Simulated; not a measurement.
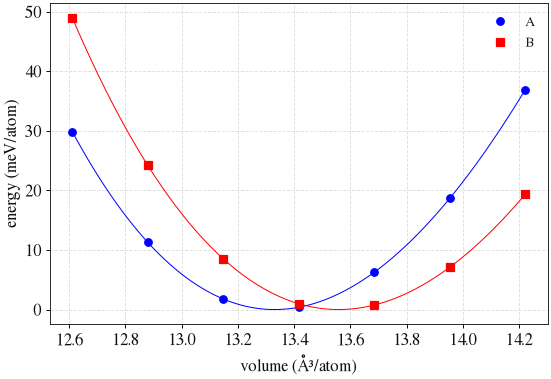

The figure compares two calculations of the energy against volume, each curve from its own zero. The first is for Si₂Mo, space group I4/mmm (No. 139).

The cell holds 3 atoms.

Method: plane-wave DFT, no spin polarisation; energies at scaled volumes of the given cell, shape and fractions fixed, counted from the fit's minimum, third-order Birch-Murnaghan fit. Level: PBE.

- k mesh: 12×12×12
- occupations: Fermi–Dirac
- smearing width: 0.05 eV
- potentials: built-in PAW
- wave cutoff: 420 eV
- density cutoff: 1680 eV

In the second, the level changes from PBE to r2SCAN. The second calculation uses wave cutoff 500.0 eV.

Q: Which of A and B is the second calculation, and what did the change do?

A: A. The equilibrium volume falls from 13.56 to 13.33 Å³/atom (−1.7 %) and the bulk modulus rises from 208 to 223 GPa (+7.2 %).

For both, limits of the calculation: the atomic fractions, and in a volume scan the shape, are frozen while scaling, which makes layered, chain and framework solids too stiff.

V0 and the bulk modulus come from third-order Birch–Murnaghan fits.

Wall-clock times with 3 atoms in the input: PBE single point (7 runs), 2.6 to 4 s each; r2SCAN single point (7 runs), 6.9 to 10 s each; PBE equation of state, 22 s; r2SCAN equation of state, 53 s. They ran on 2 threads of Arm Neoverse V1. Each time covers all that its run computed. The hosts were shared with other jobs. The program was a development build.
